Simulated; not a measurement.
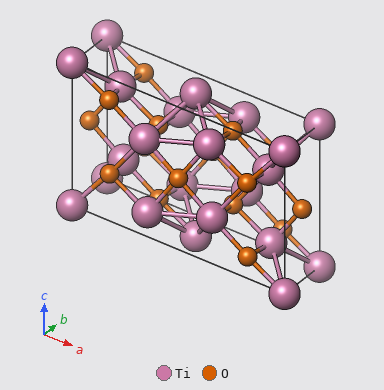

An orthographic ball-and-stick view of the structure, slightly off an axis. The conventional unit cell is outlined; an atom on or near a face, edge or corner is repeated at each equivalent position. Cell: a = 9.30 Å, b = 4.13 Å, c = 5.83 Å, α = 90.00°, β = 107.41°, γ = 90.00°.

Provenance: a structure as deposited in the Crystallography Open Database. Earlier steps of the study, as a rule a relaxation of our own, may have changed the cell and positions, so they can lie some per cent off the listed ones. It was the input of a calculation with the program.

Question: What can be read from this drawing?

Answer: Formula: TiO. The atoms follow space group C2/m (No. 12); the Bravais lattice is base-centred monoclinic. With Z = 10, the cell contains 10 Ti, 10 O. Numbers of contacts at bonding distance: Ti 9 to 12 (mean 9.6) and O 4 to 5 (mean 4.8). Some metal-metal contacts may not be counted.

The calculation: DFT r2SCAN, scalar-relativistic, plane waves, PAW, with wavefunction cutoff 500 eV, k-points about 0.19 Å⁻¹ apart, Gaussian smearing of 0.1 eV, no spin polarisation.

Question: How large a gap does the method give, if there is one?

Answer: No gap: in this calculation bands cross the Fermi level.

Question: What charge does Bader's analysis assign to each element?

Answer: Ti +1.04 to +1.50 e; O -1.41 to -1.34 e.

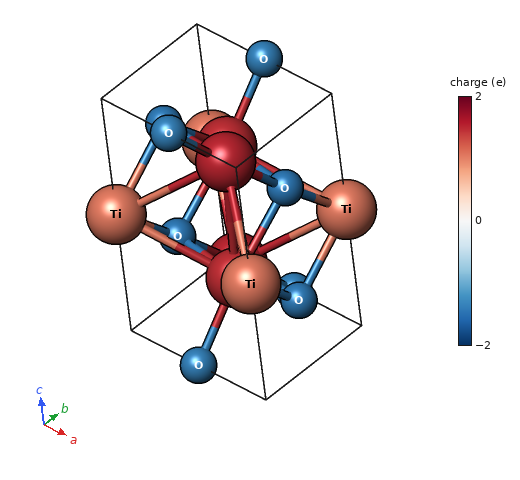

The atoms coloured by those charges. The run's cell of 10 atoms is drawn in a reduced setting, so axes and origin can differ from the first picture.

Question: Is this the optimised geometry for these settings?

Answer: Yes. All forces vanish to within 0.01 eV/Å. The pressure is 0.0 GPa, close to zero.

The r2SCAN single point behind this (10 atoms in its input) took 9.9 min of wall time on 2 threads of Intel Xeon at 2.5 GHz (Skylake/Cascade Lake), with a peak memory of 2.9 GiB. The command was `dft run input.yaml --threads 2 --pin off --max-ram 5120MiB --backend cpu --events-out ev --progress --plain --runs-dir out`. The host was shared, and the program was a development build.
